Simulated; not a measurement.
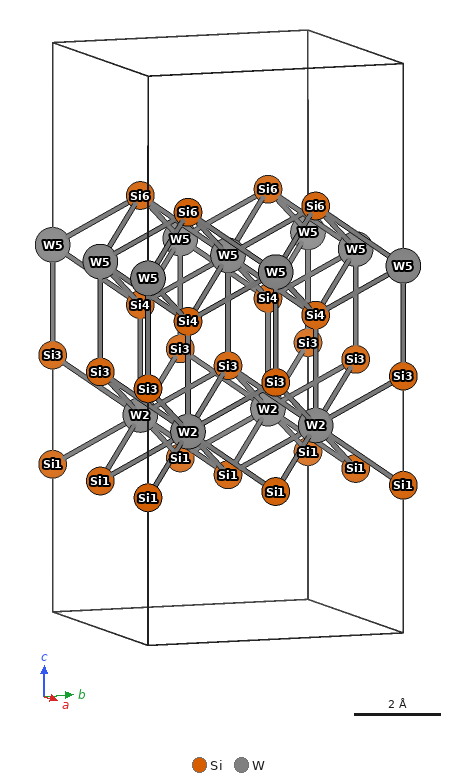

Fig. 1: The starting structure (ball-and-stick view of the 2 × 2 repeat of the cell, with the vacuum cut short, seen slightly off an axis; atoms are numbered from 1 in the order of the input). An atom can appear more than once, as a periodic image.

**Geometry relaxation of WSi₂ (part 1 of 2)**

WSi₂ (slab, 6 atoms in the cell), computed with DFT PBEsol, scalar-relativistic, plane waves, PAW, no spin polarisation.

The structure derives from an entry of the Crystallography Open Database. The input holds or restrains some coordinates. It belongs to a series of runs on one base structure; here: clean slab, lower half held. Figures and captions count atoms from 1; the log counts them from 0 in places.

Input file
```yaml
crystal:
  lattice:
    - [3.2024995638, 0.0, 0.0]
    - [0.0, 3.2024995638, 0.0]
    - [0.0, 0.0, 23.4948902232]
  atoms:
    - { symbol: Si, position: [0.0, 0.0, 0.3617807923] }
    - { symbol: W, position: [0.5, 0.5, 0.4168358263] }
    - { symbol: Si, position: [0.0, 0.0, 0.4718908604] }
    - { symbol: Si, position: [0.5, 0.5, 0.5281091396] }
    - { symbol: W, position: [0.0, 0.0, 0.5831641737] }
    - { symbol: Si, position: [0.5, 0.5, 0.6382192077] }
basis:
  ecutwfc: 420
kpoints:
  mp_grid: { grid: [9, 9, 1] }
hamiltonian:
  xc: pbesol
scf:
  occupations: { method: gaussian, width: 0.1 }
output:
  forces: true
  eigenvalues: true
  write_density: true
  write_potential: true
  elf: true
  volumetric_format: npy
relax:
  adjacent_minimum: "off"
  f_tol: 0.03
  max_steps: 70
  constraints: [{ sites: [0, 1, 2] }]
efield:
  axis: 3
  dipole_correction: true
  ramp_width: 0.04
```

Hardware: 2 threads of Arm Neoverse V2, 24 GiB of memory available, shared host.

Launch command:
```bash
dft run input.yaml --threads 2 --pin off --max-ram 5120MiB --backend cpu --events-out ev --progress --plain --runs-dir out
```

Output
```
Engine: dft, aarch64-unknown-linux-gnu
Pseudopotentials: kind: paw
Pseudopotential: Si, paw, valence charge 4, recommended cutoff 420 eV (normal), Si.paw
Pseudopotential: W, paw, valence charge 14, recommended cutoff 420 eV (normal), W.paw
Functional definition: PBEsol
  exchange = pbesol_x
  correlation = pbesol_c
Crystal: 6 atoms, lattice volume = 240.964 Å³
Basis set: ecut = 420 eV, 4711 PW (Γ), exchange–correlation on 48×48×320 points (8 copies of the dense FFT grid, shifted against one another)
Bands: 28, of which v1, the nominal top of the filled ones, is band 22 counted from 1 (21 counted from 0)
Symmetry: 8 space group operations
k-points: 15 of 81
Non-local potential: Si, projectors of the file, l = 0: 2, l = 1: 2, l = 2: 2
Non-local potential: W, projectors of the file, l = 0: 3, l = 1: 2, l = 2: 2, l = 3: 1
PAW form: soft (Blöchl's): semilocal exchange-correlation on the pseudo side does not see the compensation charge
PAW frozen core: Si, regenerated for the run's functional, and the local potential with it (the file was generated under x = pbe(κ = 0.804, μ = 0.2195149727645171), c = pbe(β = 0.06672455060314922))
PAW frozen core: W, regenerated for the run's functional, and the local potential with it (the file was generated under x = pbe(κ = 0.804, μ = 0.2195149727645171), c = pbe(β = 0.06672455060314922))
PAW one-centre angular grid: Si, 110 points (default); XC on 64 Gauss nodes
PAW one-centre angular grid: W, 590 points (default); XC on 64 Gauss nodes
Initial density: superposition of atomic densities (neutral atoms: chi_scale 0, normalization atom), corrected by the library's trained network
Initial wavefunctions: pseudopotential atomic-orbital guess
Functional: x = pbesol(κ = 0.804, μ = 0.12345679012345678), c = pbesol(β = 0.046)
SCF iter   1: F=—  HF=-22998.269250 eV  |F-HF|=—  |Δ(HF+E_count)|=         —  Δρ=5.03e-3  dr2=5.70e-1  ethr=1.77e-3  p=-0.000 e·Å  D=-1.98e-14 V/Å  ΔV_dip=0.00 eV  dr2_dipole=2.77e-10  V_vac-E_F(+/−)=5.19/5.19 eV  ⟨swp⟩=10.6  Hψ=2741  notcnv=0
efield: sawtooth ramp at fractional position 0.9800 (placed from the atoms, in the widest stretch of the axis that holds none; the zero of the levels goes with the place), width 0.0400; the density the first Hamiltonian is built on has a dipole p = -0.000 e·Å; the dipole correction subtracts the counter field D = -1.98e-14 V/Å, which shifts the + side's vacuum level by +0.00 eV against the − side's; the planar-averaged density in the ramp window peaks in size at 2.4e-5 e/Å³
preconditioner: auto → LDOS  [metal: Δε(μ)=0.040 eV  Ē_g=6.623 eV  σ=0.100 eV  W_gap=0.22  n_scr=34 (ndim 8)  ℏωp=12.7 eV  f_vac=0.563  D(μ)=5.36/eV (n_scr^D=26)  β→1.0]
SCF iter   2: F=—  HF=-22998.235721 eV  |F-HF|=—  |Δ(HF+E_count)|=   3.35e-2  Δρ=1.62e-3  dr2=1.77e-2  ethr=1.30e-3  p=0.000 e·Å  D=1.41e-6 V/Å  ΔV_dip=-0.00 eV  dr2_dipole=8.49e-9  V_vac-E_F(+/−)=4.75/4.75 eV  ⟨swp⟩=1.9  Hψ=589  notcnv=0  defer=9
SCF iter   3: F=—  HF=-22998.236484 eV  |F-HF|=—  |Δ(HF+E_count)|=   7.63e-4  Δρ=8.50e-4  dr2=5.77e-3  ethr=4.02e-5  p=-0.000 e·Å  D=-5.06e-6 V/Å  ΔV_dip=0.00 eV  dr2_dipole=6.19e-9  V_vac-E_F(+/−)=4.66/4.66 eV  ⟨swp⟩=2.4  Hψ=670  notcnv=0  defer=10
SCF iter   4: F=—  HF=-22998.235581 eV  |F-HF|=—  |Δ(HF+E_count)|=   9.03e-4  Δρ=2.10e-4  dr2=4.37e-4  ethr=1.31e-5  p=-0.000 e·Å  D=-2.46e-6 V/Å  ΔV_dip=0.00 eV  dr2_dipole=1.46e-9  V_vac-E_F(+/−)=4.65/4.65 eV  ⟨swp⟩=2.7  Hψ=727  notcnv=0  defer=10
SCF iter   5: F=—  HF=-22998.235510 eV  |F-HF|=—  |Δ(HF+E_count)|=   7.10e-5  Δρ=8.42e-5  dr2=3.08e-5  ethr=9.94e-7  p=-0.000 e·Å  D=-7.90e-7 V/Å  ΔV_dip=0.00 eV  dr2_dipole=8.36e-11  V_vac-E_F(+/−)=4.64/4.64 eV  ⟨swp⟩=2.5  Hψ=698  notcnv=0  defer=9
SCF iter   6: F=-22998.235511 eV  HF=-22998.235511 eV  |F-HF|=5.01e-8  |Δ(HF+E_count)|=   6.14e-7  Δρ=2.80e-5  dr2=4.25e-6  ethr=5.11e-8  p=-0.000 e·Å  D=-4.44e-7 V/Å  ΔV_dip=0.00 eV  dr2_dipole=4.87e-13  V_vac-E_F(+/−)=4.63/4.63 eV  ⟨swp⟩=23.3  Hψ=4996  notcnv=0
SCF 1 converged in 6 iterations: F = -22998.235511 eV  dr2 = 4.25e-6
  Residual-converged pass: ⟨swp⟩=1.1  Hψ=481  notcnv=0  max |occ|·‖R‖ = 7.1e-9 eV (tolerance 1.0e-8 eV)  dr2=4.25e-6  dr2_onsite=2.04e-8  max |Δocc| = 2.7e-10
  greatest PAW one-centre occupation: 1.000 electrons in one spin orbital (limit 2), on the W atom at site 1 (counted from 0), in its partial waves of l = 0
relax step   1: F+E_penalty+E_count = -22998.23551086 eV  Δ(F+E_penalty+E_count) = +0.000e0 eV  max|allowed force component| = 3.573e-1 eV/Å  Δτ_max = 0.0000 Å  (6 SCF iters, dr2 threshold 2.25e-5 eV, accepted)
Initial density: handed on by an earlier stage of this run
Initial wavefunctions: those handed on with the density
iter 1 solved again at ethr=6.02e-4 eV; its pass at ethr=3.10e-3 eV (dr2=2.65e-1 eV) is discarded
SCF iter   1: F=—  HF=-22998.281491 eV  |F-HF|=—  |Δ(HF+E_count)|=         —  Δρ=3.98e-3  dr2=2.62e-1  ethr=6.02e-4  p=-0.000 e·Å  D=-7.73e-7 V/Å  ΔV_dip=0.00 eV  dr2_dipole=2.86e-2  V_vac-E_F(+/−)=4.66/4.66 eV  ⟨swp⟩=2.0  Hψ=1711  notcnv=0  defer=15
efield: sawtooth ramp at fractional position 0.9800 (handed on by an earlier solve), width 0.0400; the density the first Hamiltonian is built on has a dipole p = -0.000 e·Å; the dipole correction subtracts the counter field D = -7.73e-7 V/Å, which shifts the + side's vacuum level by +0.00 eV against the − side's; the planar-averaged density in the ramp window peaks in size at 2.4e-6 e/Å³
preconditioner: auto → LDOS  [metal: Δε(μ)=0.030 eV  Ē_g=6.691 eV  σ=0.100 eV  W_gap=0.17  n_scr=34 (ndim 8)  ℏωp=12.7 eV  f_vac=0.567  D(μ)=4.67/eV (n_scr^D=12)  β→1.0]
SCF iter   2: F=—  HF=-22998.262560 eV  |F-HF|=—  |Δ(HF+E_count)|=   1.89e-2  Δρ=1.56e-3  dr2=1.72e-2  ethr=5.95e-4  p=0.001 e·Å  D=1.04e-3 V/Å  ΔV_dip=-0.02 eV  dr2_dipole=2.77e-4  V_vac-E_F(+/−)=4.61/4.63 eV  ⟨swp⟩=2.1  Hψ=604  notcnv=0  defer=15
SCF iter   3: F=—  HF=-22998.260084 eV  |F-HF|=—  |Δ(HF+E_count)|=   2.48e-3  Δρ=7.33e-4  dr2=6.09e-3  ethr=3.91e-5  p=0.001 e·Å  D=1.10e-3 V/Å  ΔV_dip=-0.03 eV  dr2_dipole=1.08e-4  V_vac-E_F(+/−)=4.59/4.62 eV  ⟨swp⟩=3.5  Hψ=920  notcnv=0  defer=15
SCF iter   4: F=—  HF=-22998.259125 eV  |F-HF|=—  |Δ(HF+E_count)|=   9.59e-4  Δρ=2.38e-4  dr2=7.96e-4  ethr=1.38e-5  p=0.001 e·Å  D=9.05e-4 V/Å  ΔV_dip=-0.02 eV  dr2_dipole=5.64e-7  V_vac-E_F(+/−)=4.60/4.62 eV  ⟨swp⟩=2.3  Hψ=596  notcnv=0  defer=15
SCF iter   5: F=—  HF=-22998.259054 eV  |F-HF|=—  |Δ(HF+E_count)|=   7.05e-5  Δρ=4.52e-5  dr2=2.27e-5  ethr=1.81e-6  p=0.001 e·Å  D=7.96e-4 V/Å  ΔV_dip=-0.02 eV  dr2_dipole=7.91e-8  V_vac-E_F(+/−)=4.60/4.62 eV  ⟨swp⟩=2.3  Hψ=604  notcnv=0  defer=15
SCF iter   6: F=-22998.259053 eV  HF=-22998.259055 eV  |F-HF|=1.28e-6  |Δ(HF+E_count)|=   3.08e-7  Δρ=1.31e-5  dr2=1.88e-6  ethr=1.81e-8  p=0.001 e·Å  D=6.85e-4 V/Å  ΔV_dip=-0.02 eV  dr2_dipole=1.09e-8  V_vac-E_F(+/−)=4.60/4.62 eV  ⟨swp⟩=24.3  Hψ=4968  notcnv=0
SCF 2 converged in 6 iterations: F = -22998.259053 eV  dr2 = 1.88e-6
relax step   2: F+E_penalty+E_count = -22998.25905347 eV  Δ(F+E_penalty+E_count) = -2.354e-2 eV  max|allowed force component| = 2.525e-1 eV/Å  Δτ_max = 0.0886 Å  (6 SCF iters, dr2 threshold 7.98e-6 eV, accepted)
SCF iter   1: F=—  HF=-22998.261825 eV  |F-HF|=—  |Δ(HF+E_count)|=         —  Δρ=5.81e-4  dr2=2.86e-3  ethr=5.34e-5  p=0.001 e·Å  D=6.85e-4 V/Å  ΔV_dip=-0.02 eV  dr2_dipole=2.88e-4  V_vac-E_F(+/−)=4.60/4.61 eV  ⟨swp⟩=2.0  Hψ=865  notcnv=0  defer=10
efield: sawtooth ramp at fractional position 0.9800 (handed on by an earlier solve), width 0.0400; the density the first Hamiltonian is built on has a dipole p = 0.001 e·Å; the dipole correction subtracts the counter field D = 6.85e-4 V/Å, which shifts the + side's vacuum level by -0.02 eV against the − side's; the planar-averaged density in the ramp window peaks in size at 2.4e-6 e/Å³
preconditioner: auto → LDOS  [metal: Δε(μ)=0.027 eV  Ē_g=6.670 eV  σ=0.100 eV  W_gap=0.15  n_scr=34 (ndim 8)  ℏωp=12.7 eV  f_vac=0.567  D(μ)=4.47/eV (n_scr^D=12)  β→1.0]
SCF iter   2: F=—  HF=-22998.261510 eV  |F-HF|=—  |Δ(HF+E_count)|=   3.16e-4  Δρ=3.65e-4  dr2=1.03e-3  ethr=6.49e-6  p=0.002 e·Å  D=1.59e-3 V/Å  ΔV_dip=-0.04 eV  dr2_dipole=6.79e-5  V_vac-E_F(+/−)=4.58/4.62 eV  ⟨swp⟩=3.5  Hψ=944  notcnv=0  defer=10
SCF iter   3: F=—  HF=-22998.261355 eV  |F-HF|=—  |Δ(HF+E_count)|=   1.55e-4  Δρ=7.64e-5  dr2=3.64e-5  ethr=2.34e-6  p=0.002 e·Å  D=1.39e-3 V/Å  ΔV_dip=-0.03 eV  dr2_dipole=8.27e-8  V_vac-E_F(+/−)=4.58/4.62 eV  ⟨swp⟩=2.1  Hψ=612  notcnv=0  defer=10
SCF iter   4: F=-22998.261348 eV  HF=-22998.261348 eV  |F-HF|=2.70e-7  |Δ(HF+E_count)|=   7.00e-6  Δρ=1.40e-5  dr2=9.33e-7  ethr=9.06e-9  p=0.002 e·Å  D=1.47e-3 V/Å  ΔV_dip=-0.03 eV  dr2_dipole=3.08e-7  V_vac-E_F(+/−)=4.58/4.62 eV  ⟨swp⟩=19.2  Hψ=5059  notcnv=0
SCF 3 converged in 4 iterations: F = -22998.261348 eV  dr2 = 9.33e-7
relax step   3: F+E_penalty+E_count = -22998.26134811 eV  Δ(F+E_penalty+E_count) = -2.295e-3 eV  max|allowed force component| = 7.237e-2 eV/Å  Δτ_max = 0.0106 Å  (4 SCF iters, dr2 threshold 3.98e-6 eV, accepted)
SCF iter   1: F=—  HF=-22998.261805 eV  |F-HF|=—  |Δ(HF+E_count)|=         —  Δρ=3.35e-4  dr2=1.44e-3  ethr=4.51e-5  p=0.002 e·Å  D=1.47e-3 V/Å  ΔV_dip=-0.03 eV  dr2_dipole=5.34e-4  V_vac-E_F(+/−)=4.58/4.62 eV  ⟨swp⟩=2.1  Hψ=798  notcnv=0  defer=2
efield: sawtooth ramp at fractional position 0.9800 (handed on by an earlier solve), width 0.0400; the density the first Hamiltonian is built on has a dipole p = 0.002 e·Å; the dipole correction subtracts the counter field D = 1.47e-3 V/Å, which shifts the + side's vacuum level by -0.03 eV against the − side's; the planar-averaged density in the ramp window peaks in size at 2.7e-6 e/Å³
preconditioner: auto → LDOS  [metal: Δε(μ)=0.050 eV  Ē_g=6.675 eV  σ=0.100 eV  W_gap=0.27  n_scr=34 (ndim 8)  ℏωp=12.7 eV  f_vac=0.568  D(μ)=4.51/eV (n_scr^D=12)  β→1.0]
SCF iter   2: F=—  HF=-22998.261723 eV  |F-HF|=—  |Δ(HF+E_count)|=   8.21e-5  Δρ=1.86e-4  dr2=3.32e-4  ethr=3.27e-6  p=0.003 e·Å  D=2.31e-3 V/Å  ΔV_dip=-0.05 eV  dr2_dipole=4.86e-5  V_vac-E_F(+/−)=4.56/4.62 eV  ⟨swp⟩=2.0  Hψ=712  notcnv=0  defer=2
SCF iter   3: F=—  HF=-22998.261693 eV  |F-HF|=—  |Δ(HF+E_count)|=   2.99e-5  Δρ=9.69e-5  dr2=7.83e-5  ethr=7.56e-7  p=0.003 e·Å  D=2.19e-3 V/Å  ΔV_dip=-0.05 eV  dr2_dipole=6.61e-6  V_vac-E_F(+/−)=4.57/4.62 eV  ⟨swp⟩=2.6  Hψ=748  notcnv=0  defer=2
SCF iter   4: F=—  HF=-22998.261704 eV  |F-HF|=—  |Δ(HF+E_count)|=   1.01e-5  Δρ=1.31e-5  dr2=1.22e-6  ethr=1.78e-7  p=0.003 e·Å  D=2.26e-3 V/Å  ΔV_dip=-0.05 eV  dr2_dipole=5.18e-8  V_vac-E_F(+/−)=4.56/4.62 eV  ⟨swp⟩=2.2  Hψ=680  notcnv=0  defer=2
SCF iter   5: F=—  HF=-22998.261704 eV  |F-HF|=—  |Δ(HF+E_count)|=   3.24e-7  Δρ=4.18e-6  dr2=1.53e-7  ethr=2.76e-9  p=0.003 e·Å  D=2.27e-3 V/Å  ΔV_dip=-0.05 eV  dr2_dipole=4.09e-9  V_vac-E_F(+/−)=4.56/4.62 eV  ⟨swp⟩=2.8  Hψ=761  notcnv=0  defer=2
SCF iter   6: F=-22998.261704 eV  HF=-22998.261704 eV  |F-HF|=1.44e-9  |Δ(HF+E_count)|=   7.58e-8  Δρ=1.28e-6  dr2=2.11e-8  ethr=2.27e-10  p=0.003 e·Å  D=2.28e-3 V/Å  ΔV_dip=-0.05 eV  dr2_dipole=1.82e-9  V_vac-E_F(+/−)=4.56/4.62 eV  ⟨swp⟩=18.4  Hψ=3970  notcnv=0
SCF 4 converged in 6 iterations: F = -22998.261704 eV  dr2 = 2.11e-8
relax step   4: F+E_penalty+E_count = -22998.26170400 eV  Δ(F+E_penalty+E_count) = -3.559e-4 eV  max|allowed force component| = 4.096e-3 eV/Å  Δτ_max = 0.0089 Å  (6 SCF iters, accepted)
```

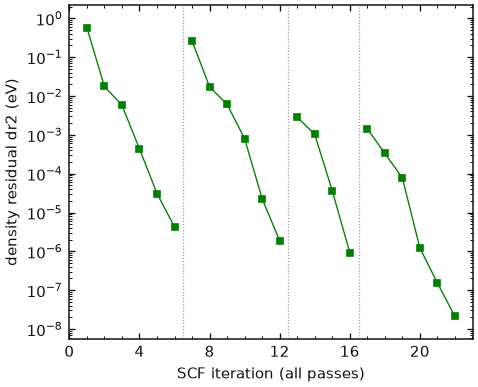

Fig. 2: Convergence of the self-consistent field: density residual dr2 against the SCF iteration. The dotted lines part the SCF passes of the relaxation: geometry steps, rejected trials and re-solves on a re-selected basis. The passes take 6, 6, 4 and 6 iterations.

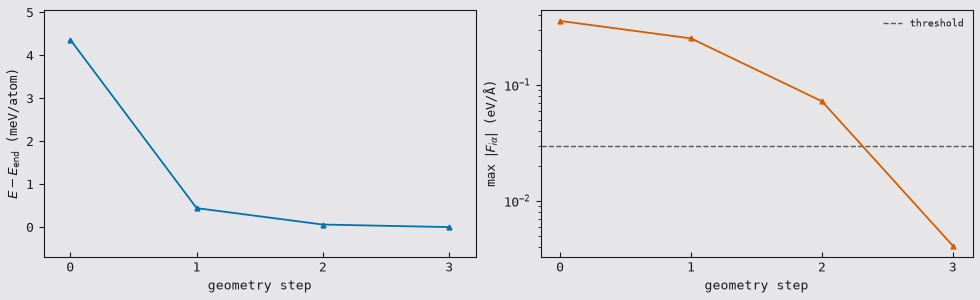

Fig. 3: Progress of the restrained relaxation, step by step (the first geometry is step 0 here and step 1 in the log).
